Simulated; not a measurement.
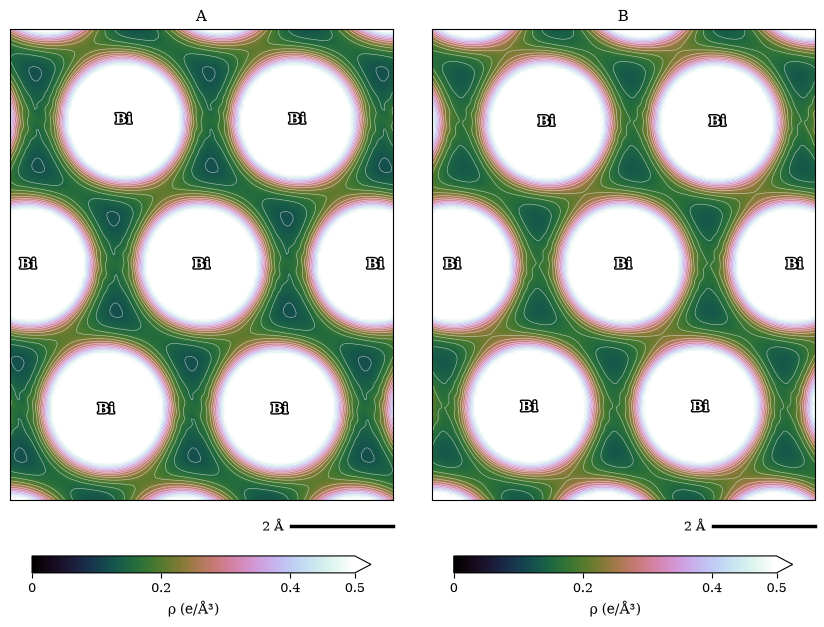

Bi. The valence charge density (pseudo) of two cells that differ in size, on the (101̄) plane of each (indices in the axes of the calculation cell), at one length scale and on one colour scale: A has 26.2 Å³ an atom and B 25.1.

All numbers below come from DFT PBEsol+D3(BJ), scalar-relativistic, plane waves, PAW.

In a PAW calculation such maps are meaningful between the atoms, not at the nuclei.

**What does the compression do to the bonding and the properties?**

From the larger cell to the smaller, the shortest Bi–Bi contact goes from 3.22 to 3.18 Å, and the density at its midpoint from 0.21 to 0.22 e/Å³; the pressure goes from 8 to 13 GPa.

Of two timed runs behind this (PBEsol+D3(BJ) single point), the shorter took 20 s of wall time and the longer 21 s, on one thread of Arm Neoverse N1. The hosts were shared, and the program was a development build.
